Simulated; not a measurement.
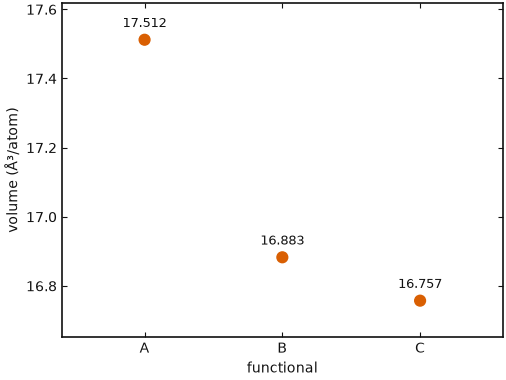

Plotted: volume by functional for YPt₃, space group Pm-3m (No. 221). The labels are replaced by letters. In alphabetical order the cases are: PBE; PBE+D3(BJ); PBEsol.

The cell holds 4 atoms.

Method: volume and cell lengths of one structure relaxed by several density functionals; plane waves with PAW datasets, Γ-centred k mesh. All runs: no spin polarisation.

occupations Gaussian; smearing width 0.1 eV.

The space group named is that of the starting cell.

Which letter stands for which functional?

A: PBE (17.5 Å³/atom); B: PBE+D3(BJ) (16.9 Å³/atom); C: PBEsol (16.8 Å³/atom).

Time and hardware: 3 of the runs behind this (inputs of 4 atoms) took 43 to 64 s of wall time each, on one thread of Arm Neoverse V1. The hosts were shared, and the program was a development build.
